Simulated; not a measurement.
# CaC2 (I4/mmm): reference runs

Reference runs on CaC2: the cell as given and a disturbed copy.

All numbers are computed with an electronic-structure code; they aren't measurements. Logs are shortened: lines on timing, memory, paths and dates and some standing lists are left out, and cuts for length are marked.

## 1. The structure

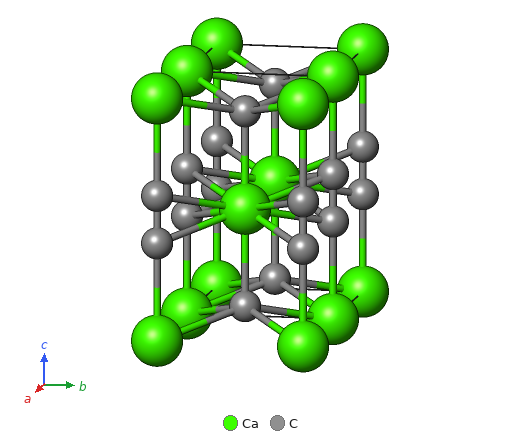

The structure, seen slightly off an axis (calcium green, carbon grey).

The cell comes from a database or a generator and needn't be the stable form of this composition.

## 2. Single point, PBE

Input file input.yaml:

```yaml
crystal:
  lattice:
    - [-1.9342985994, 1.9342985994, 3.2021112425]
    - [1.9342985994, -1.9342985994, 3.2021112425]
    - [1.9342985994, 1.9342985994, -3.2021112425]
  atoms:
    - { symbol: Ca, position: [0.0, 0.0, 0.0] }
    - { symbol: C, position: [0.40210728, 0.40210728, 0.0] }
    - { symbol: C, position: [0.59789272, 0.59789272, 0.0] }
hamiltonian:
  xc: pbe
  pseudopotentials: { kind: paw }
kpoints:
  mp_grid: { grid: [10, 10, 10] }
scf:
  occupations: { method: fermi_dirac, width: 0.05 }
output:
  forces: true
  stress: true
  eigenvalues: true
```

Potentials or basis: built-in PAW.

The run is started by

```bash
$ dft run input.yaml --threads 2 --pin off --max-ram 5120MiB --backend cpu --events-out ev --progress --plain --runs-dir out
```

Standard output:

```text
Warning: RAYON_NUM_THREADS=2 ignored (pool sized by the plan → 2); use --threads N
Engine: dft, aarch64-unknown-linux-gnu
Pseudopotentials: kind: paw
Pseudopotential: Ca, paw, valence charge 10, recommended cutoff 420 eV (normal), Ca.paw
Pseudopotential: C, paw, valence charge 4, recommended cutoff 420 eV (normal), C.paw
Functional definition: PBE
  parameter kappa = 0.804
  parameter beta = 0.06672455060314922
  exchange = pbe_x(kappa = kappa, mu = beta*pi^2/3)
  correlation = pbe_c(beta = beta)
Crystal: 3 atoms, lattice volume = 47.923 Å³
Basis set: ecut = 420 eV, 943 PW (Γ), exchange–correlation on 60×60×60 points (8 copies of the dense FFT grid, shifted against one another)
Bands: 13, of which v1, the nominal top of the filled ones, is band 9 counted from 1 (8 counted from 0)
Symmetry: 16 space group operations
Space group: I4/mmm (ITA 139), of the structure as read, at distance tolerance 3.6e-5 Å
k-points: 102 of 1000
Non-local potential: Ca, projectors of the file, l = 0: 3, l = 1: 2, l = 2: 2
Non-local potential: C, projectors of the file, l = 0: 2, l = 1: 2, l = 2: 1
PAW form: soft (Blöchl's): semilocal exchange-correlation on the pseudo side does not see the compensation charge
PAW one-centre angular grid: Ca, 110 points (default); XC on 64 Gauss nodes
PAW one-centre angular grid: C, 110 points (default); XC on 64 Gauss nodes
Initial density: superposition of atomic densities (neutral atoms: chi_scale 0, normalization atom), corrected by the library's trained network
Initial wavefunctions: pseudopotential atomic-orbital guess
Functional: x = pbe(κ = 0.804, μ = 0.2195149727645171), c = pbe(β = 0.06672455060314922)
SCF iter   1: F=—  HF=-2318.702961 eV  |F-HF|=—  |Δ(HF+E_count)|=         —  Δρ=1.50e-3  dr2=5.85e-4  ethr=1.77e-3  ⟨swp⟩=6.0  Hψ=8440  notcnv=0
preconditioner: auto → none  [insulator: Δε(μ)=1.342 eV  Ē_g=15.495 eV  σ=0.050 eV  W_gap=1.00  n_scr=14 (ndim 8)  ℏωp=21.5 eV  f_vac=0.000  D(μ)=0.00/eV (n_scr^D=0)  ε∞_Penn≈2.9]
SCF iter   2: F=—  HF=-2318.704807 eV  |F-HF|=—  |Δ(HF+E_count)|=   1.85e-3  Δρ=9.50e-4  dr2=2.82e-4  ethr=3.25e-6  ⟨swp⟩=3.0  Hψ=3259  notcnv=0
SCF iter   3: F=—  HF=-2318.705464 eV  |F-HF|=—  |Δ(HF+E_count)|=   6.57e-4  Δρ=4.05e-4  dr2=2.70e-5  ethr=1.57e-6  ⟨swp⟩=2.0  Hψ=1734  notcnv=0
SCF iter   4: F=—  HF=-2318.705673 eV  |F-HF|=—  |Δ(HF+E_count)|=   2.09e-4  Δρ=8.79e-5  dr2=5.81e-6  ethr=1.50e-7  ⟨swp⟩=2.0  Hψ=1734  notcnv=0
SCF iter   5: F=—  HF=-2318.705674 eV  |F-HF|=—  |Δ(HF+E_count)|=   5.00e-7  Δρ=2.86e-5  dr2=6.18e-7  ethr=3.23e-8  ⟨swp⟩=2.2  Hψ=1823  notcnv=0
SCF iter   6: F=-2318.705674 eV  HF=-2318.705674 eV  |F-HF|=3.38e-10  |Δ(HF+E_count)|=   1.97e-7  Δρ=1.81e-6  dr2=1.48e-9  ethr=5.56e-10  ⟨swp⟩=3.8  Hψ=5955  notcnv=0
SCF 1 converged in 6 iterations: F = -2318.705674 eV  dr2 = 1.48e-9
SCF converged after 6 iterations
Free energy (F): -2318.705674 eV
Harris-Foulkes:  -2318.705674 eV  (|F-HF|=3.38e-10)
Internal energy: -2318.705674 eV  (E = F + TS)
E sigma→0 (E₀):  -2318.705674 eV
Entropy (-TS):   -0.000000 eV (-0.000 meV/atom)
Fermi energy:    5.628619 eV
--- Per-component energies (eV) ---
  E_band       = -151.571448
  E_kinetic    = 451.291260
  E_local      = -959.291502  (includes V_loc(G=0)·N_el)
  E_nonlocal   = 119.733467
  E_hartree    = 301.060064
  E_xc         = -232.301532
  E_vxc        = -288.589756  (∫ρ·V_xc dr)
  E_paw        = -1056.035564  (= ΣΔE_a)
  E_vpaw       = -76.835892  (= ΣTr[D̂ρ^β])
  E_aug_tail   = 0.000007  (compensation charges beyond the density's cutoff)
  E_ewald      = -943.161873
  E_smearing   = -0.000000  (= −TS)
  E_closure    = -0.000000  (closes the sum)
  Σ components = -2318.705674   (vs F -2318.705674, Δ=0.00e0)
--- Forces (eV/Å), atoms counted from 1 ---
  atom   1  Ca    -0.00000000     0.00000000     0.00000000
  atom   2  C     -0.00000000     0.00000000    -0.50560486
  atom   3  C     -0.00000000     0.00000000     0.50560486
  max |Σ_I F_I| component: 1.94e-16 eV/Å
--- Stress (GPa, compression-positive) ---
        0.618508       0.000000       0.000000
        0.000000       0.618508      -0.000000
        0.000000      -0.000000       1.683176
  P = ⅓ Tr σ = 0.9734 GPa (9.734 kbar)
--- Band table (eV; the first three rows and the last of 102) ---
  k-point 0: bands = ["-34.0757", "-15.0867", "-15.0867", "-14.9628", "-7.9243", "2.2805", "2.6525", "3.9862", "3.9862", "8.1764", "8.1764", "9.3300", "10.1637"]
  k-point 1: bands = ["-34.0742", "-15.1037", "-15.0940", "-14.9658", "-7.8610", "2.2291", "2.5320", "3.8094", "3.8930", "7.9206", "8.5766", "9.6494", "10.4369"]
  k-point 2: bands = ["-34.0701", "-15.1423", "-15.1132", "-14.9737", "-7.7252", "2.0651", "2.2769", "3.6575", "3.6966", "7.3538", "9.6302", "10.4466", "10.7775"]
  k-point 101: bands = ["-34.0677", "-15.1116", "-15.1116", "-15.0687", "-7.6528", "0.4074", "3.3637", "3.3637", "4.9174", "8.2352", "10.9272", "11.2451", "11.6436"]
```

It took 2.1 s on 2 threads of Arm Neoverse V1, shared host; peak memory 0.34 GiB.

Results:

| Quantity | Value |
| --- | --- |
| Free energy | -2318.7057 eV |
| Pressure | 1.0 GPa |
| Largest force | 0.506 eV/Å |
| Band gap on the k mesh | 1.34 eV, indirect (least direct gap 2.37 eV) |

Forces on the atoms (eV/Å):
```
Ca   0.000  0.000  0.000
C    0.000  0.000 -0.506
C    0.000  0.000  0.506
```

Stress tensor (GPa, compression positive):
```
0.62 0.00 0.00
0.00 0.62 0.00
0.00 0.00 1.68
```

## 3. Single point, PBE (atoms moved at random, drawn with an rms of 0.05 Å)

Changes to input.yaml since step 2:

```diff
@@ -6,5 +6,5 @@
   atoms:
-    - { symbol: Ca, position: [0.0, 0.0, 0.0] }
-    - { symbol: C, position: [0.40210728, 0.40210728, 0.0] }
-    - { symbol: C, position: [0.59789272, 0.59789272, 0.0] }
+    - { symbol: Ca, position: [0.008337, 0.016771, 0.010438] }
+    - { symbol: C, position: [0.40709, 0.407186, -0.002408] }
+    - { symbol: C, position: [0.604547, 0.605812, 0.001341] }
 hamiltonian:
```

Potentials or basis: built-in PAW.

The run is started by

```bash
$ dft run input.yaml --threads 2 --pin off --max-ram 5120MiB --backend cpu --events-out ev --progress --plain --runs-dir out
```

Wall time 16 s (2 threads of Arm Neoverse V1, shared host); peak memory 0.61 GiB.

It converged, with:

| Quantity | Value |
| --- | --- |
| Free energy | -2318.7047 eV |
| Pressure | 0.8 GPa |
| Largest force | 0.325 eV/Å |
| Band gap on the k mesh | 1.33 eV, indirect (least direct gap 2.36 eV) |

Forces on the atoms (eV/Å):
```
Ca  -0.099 -0.017 -0.027
C    0.066  0.017 -0.296
C    0.033  0.000  0.323
```

Stress tensor (GPa, compression positive):
```
0.66 0.02 0.09
0.02 0.68 0.05
0.09 0.05 0.93
```

Levels at points of the mesh, in eV from the valence-band top:
```tsv
k point	band 5	band 6	band 7	band 8	band 9	band 10	band 11	band 12	band 13
(0.00, 0.00, 0.00)	-12.83	-2.64	-2.28	-0.93	-0.92	3.24	3.25	4.42	5.25
(0.00, 0.00, -0.50)	-12.51	-3.08	-2.66	-1.52	-1.03	1.33	5.83	6.50	7.23
(0.00, -0.50, 0.00)	-12.38	-4.26	-2.31	-1.76	-0.79	4.86	5.93	6.15	6.34
(0.00, -0.50, -0.50)	-12.38	-4.24	-2.32	-1.76	-0.81	4.89	5.89	6.18	6.34
(-0.50, 0.00, 0.00)	-12.38	-4.26	-2.31	-1.76	-0.79	4.86	5.90	6.18	6.33
(-0.50, 0.00, -0.50)	-12.38	-4.24	-2.32	-1.76	-0.82	4.91	5.90	6.14	6.34
(-0.50, -0.50, 0.00)	-12.51	-3.08	-2.66	-1.52	-1.04	1.33	5.83	6.50	7.23
(-0.50, -0.50, -0.50)	-12.56	-4.52	-1.55	-1.55	0.00	3.32	6.00	6.33	6.72
```

A k mesh can miss the band edges.
